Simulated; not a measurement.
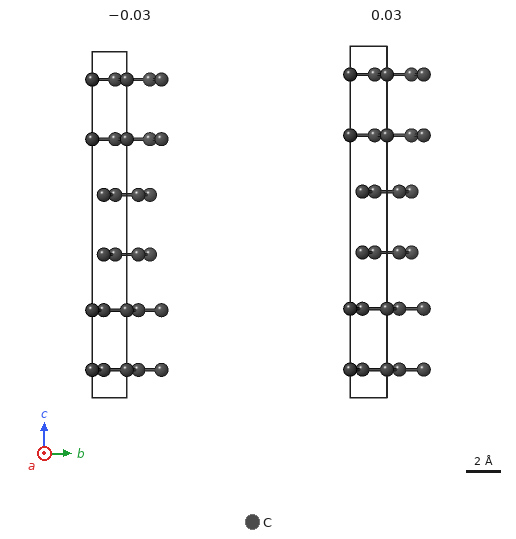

Solid C (set up in R-3m), under biaxial strain in the a–b plane (c and atoms relaxed), with energies (extrapolated to zero smearing) counted from the relaxed crystal, which is the row at zero. The picture shows the first and the last member. Style: ball-and-stick. Shown: the cell of the calculation, repeated 1 × 2 × 1 with one cell outlined, along the a axis.

Computed with an electronic-structure code: DFT LDA, scalar-relativistic, plane waves, PAW. (plane-wave cutoff 420 eV; k-point mesh 18 × 18 × 2; occupations gaussian; smearing width 0.01 eV; no spin polarisation; force threshold 0.008 eV/Å)

```csv
strain,energy (meV/atom),a (Å),c (Å)
−0.03,68.27,2.371,20.523
−0.02,29.55,2.396,20.589
−0.01,7.19,2.420,20.642
0.0,0.00,2.445,20.727
0.01,?,?,?
0.02,26.73,2.494,20.784
0.03,58.66,2.518,20.839
```

Q: Estimate the missing row from the others, and compare with the calculation.

A: A parabola through three neighbouring rows (0.0, 0.02, 0.03) gives, with Lagrange weights, (0.3333)(0.00) + (1.0000)(26.73) + (−0.3333)(58.66) = 7.18 meV/atom. The calculation gives 6.84 meV/atom (a = 2.469 Å, c = 20.738 Å). The estimate is 0.34 meV/atom too high. From the first member to the last: C–C 1.369 → 1.454 Å.

The whole series:

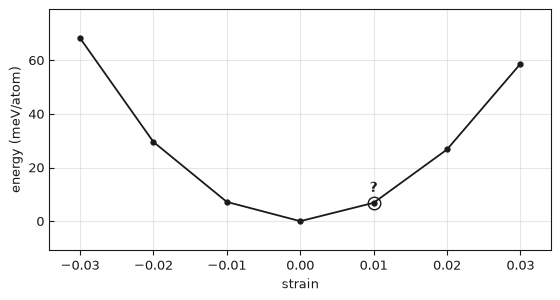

Whether another phase lies lower wasn't checked.

Limits of the set-up: without a dispersion correction the spacing of layers or molecules that only dispersion holds together is unreliable.

Wall times with 12 atoms in the input, where recorded: LDA single point, 21 s on one thread of Arm Neoverse V1; LDA cell relaxation (6 runs), 84 s to 2.7 min each on one thread of virtual AMD Turin (Zen 5). Launch command: `dft run input.yaml --threads 1 --pin off --max-ram 2560MiB --backend cpu --events-out ev --progress --plain --runs-dir out`. This isn't a like-for-like benchmark. The hosts were shared, so the times are rough. The program was a development build.
